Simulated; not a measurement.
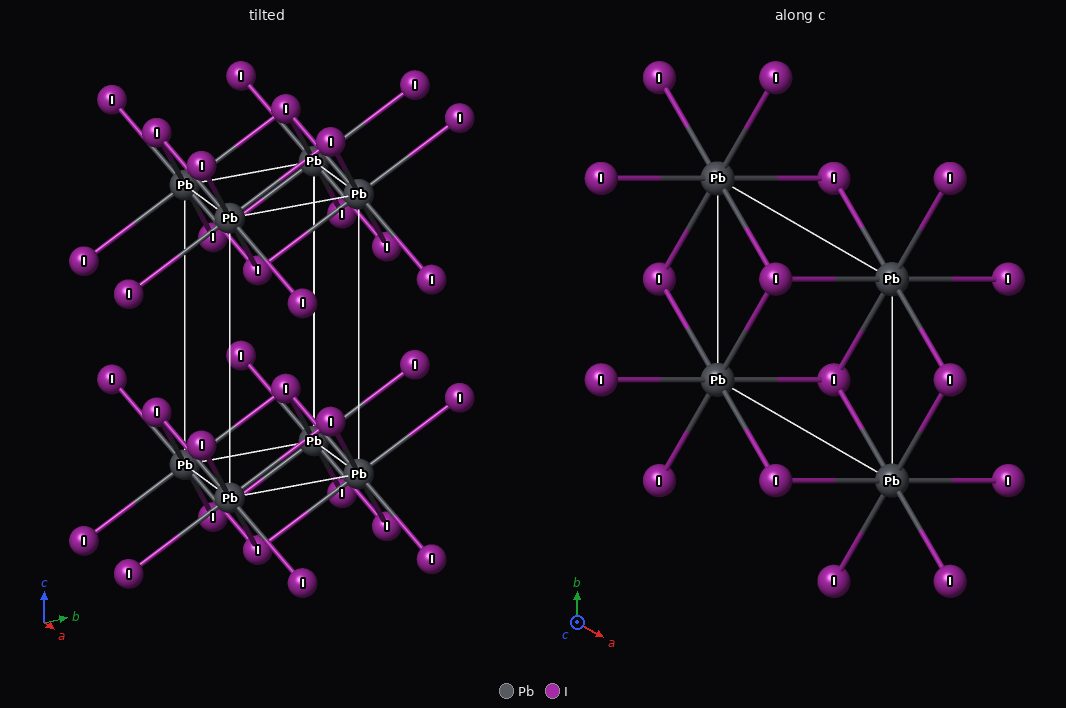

Shown here is a ball-and-stick view of the crystal, taken slightly off an axis and along the c axis. The edges of the conventional unit cell are marked. Some neighbours outside the box are added. Cell: a = 4.63 Å, b = 4.63 Å, c = 7.30 Å, α = 90.00°, β = 90.00°, γ = 120.00°.

The structure comes from a structure as deposited in the Crystallography Open Database, scaled to 98.7 % of the listed volume. The geometry was optimised with DFT, PAW plane waves, r2SCAN.

Question: Notes on the structure:

Answer: The solid is PbI₂. Space group P-3m1 (No. 164), lattice primitive hexagonal. This arrangement goes by the name cadmium iodide (CdI₂, 1T) type. There are 3 atoms in the cell: 1 Pb, 2 I. The neighbours of Pb are six I in an octahedral arrangement at about 3.3 Å. Each I atom has three Pb in a trigonal pyramidal arrangement at about 3.3 Å around it. The bonds build PbI2 layers parallel to (001).

Results below were computed with an electronic-structure code, DFT, PAW plane waves, r2SCAN; the settings were an energy cutoff of 500 eV, the zone sampled with 7×7×4 points, cold smearing of 0.29 eV, no spin polarisation.

Question: What is the band gap, if any?

Answer: A semiconductor at this level, with a gap of 2.76 eV on the k-mesh.

Question: State the Bader charges by element.

Answer: Pb +1.01 e; I -0.51 e.

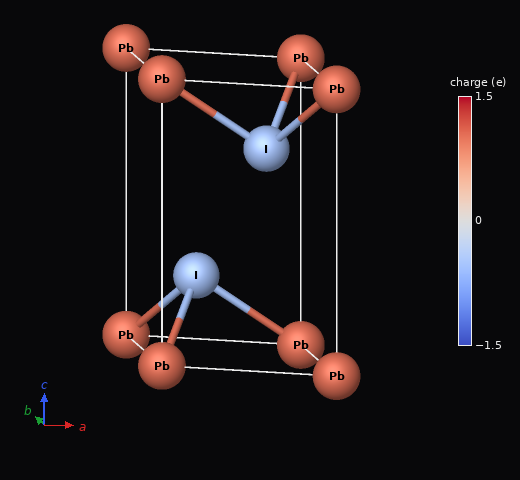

The atoms coloured by those charges. The run's cell of 3 atoms is drawn.

Question: Does the calculation find this structure at rest?

Answer: Yes. The largest force is 0.01 eV/Å. The pressure is 0.0 GPa, close to zero.

Run time: the run behind this (3 atoms in its input) took 52 s on 2 threads of Arm Neoverse V1, with a peak memory of 0.76 GiB. Launch command: `dft run input.yaml --threads 2 --pin off --max-ram 3584MiB --backend cpu --events-out ev --progress --plain --runs-dir out`. The host was shared, so the time is rough. The program was a development build.
